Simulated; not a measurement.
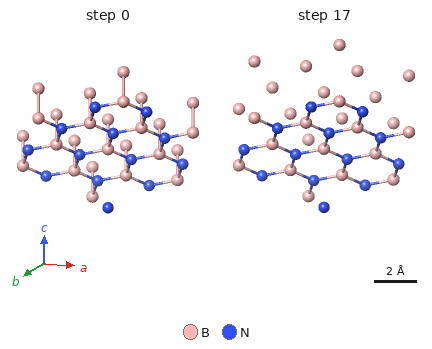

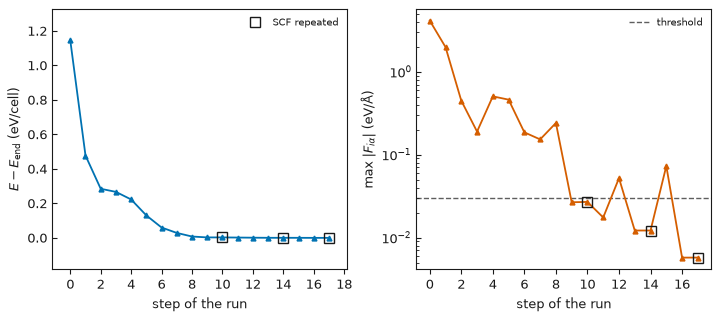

First and last geometry of a constrained relaxation of a slab of composition B6N5 (cut from the P6_3/mmc phase), with the history of the run. Style: ball-and-stick. Shown: the atoms within 5.0 Å of the atom that moves most (axes of the 3 × 3 repeat of the cell, outlined in the plane, without the vacuum), from a free direction.

Case: B put at a top B site. The slab is the (0 0 1) face of BN with B on it. 4 atoms are held fixed.

These are results of DFT PBE+D3(BJ), scalar-relativistic, plane waves, PAW, not measurements.

Input
```yaml
crystal:
  lattice:
    - [2.5064380879, 0.0, 0.0]
    - [-1.2532190439, 2.1706390571, 0.0]
    - [0.0, 0.0, 32.2336959907]
  atoms:
    - { symbol: B, position: [0.6666666667, 0.3333333333, 0.2636992048] }
    - { symbol: "N", position: [0.3333333333, 0.6666666667, 0.2636992048] }
    - { symbol: B, position: [0.3333333333, 0.6666666667, 0.3663378844] }
    - { symbol: "N", position: [0.6666666667, 0.3333333333, 0.3663378844] }
    - { symbol: B, position: [0.6666666667, 0.3333333333, 0.4689765641] }
    - { symbol: "N", position: [0.3333333333, 0.6666666667, 0.4689765641] }
    - { symbol: B, position: [0.3333333333, 0.6666666667, 0.5716152439] }
    - { symbol: "N", position: [0.6666666667, 0.3333333333, 0.5716152439] }
    - { symbol: B, position: [0.6666666667, 0.3333333333, 0.6742539235] }
    - { symbol: "N", position: [0.3333333333, 0.6666666667, 0.6742539235] }
    - { symbol: B, position: [0.6666666667, 0.3333333333, 0.7263732957], spin: 1.0 }
basis:
  ecutwfc: 420
kpoints:
  mp_grid: { grid: [12, 12, 1] }
hamiltonian:
  xc: pbe
  dispersion: d3bj
scf:
  occupations: { method: gaussian, width: 0.05 }
output:
  forces: true
  eigenvalues: true
  populations: true
  write_density: true
  write_potential: true
  elf: true
  volumetric_format: npy
magnetization:
  spin_polarized: true
relax:
  adjacent_minimum: "off"
  f_tol: 0.03
  max_steps: 70
  constraints: [{ sites: [0, 1, 2, 3] }]
efield:
  axis: 3
  dipole_correction: true
  ramp_width: 0.04
```

Launched with:
```bash
dft run input.yaml --threads 1 --pin off --max-ram 2560MiB --backend cpu --events-out ev --progress --plain --runs-dir out
```

Question: Did the run converge, and what did it change?

Answer: It converged. After 14 accepted moves (17 points after the start) the energy has fallen by 1.145 eV per cell of the calculation. Largest force component: 4.1 eV/Å at the start, 0.0057 eV/Å at the end. 3 steps only repeated the SCF at the same geometry. The forces were under the threshold at step 9 (counted from 0), but the run went on from there. The largest move is that of B11, 1.54 Å along the normal (+c). Largest moves by element: B 1.54 Å, N 0.02 Å. The lattice vectors keep their values. Some distances before and after: B9–B11 1.680 → 3.192 Å. Near contacts open: B9–B11 (1.68 → 3.19 Å). The program noted that the starting moments weren't kept.

Limits of the set-up: the periodic images lie only 2.5 Å apart, so the values are limited by the cell's size.

Run time: the PBE+D3(BJ) relaxation behind this (11 atoms in its input) took 10 min of wall time on one thread of Arm Neoverse V2, with a peak memory of 0.44 GiB. The host was shared with other jobs. The program was a development build.
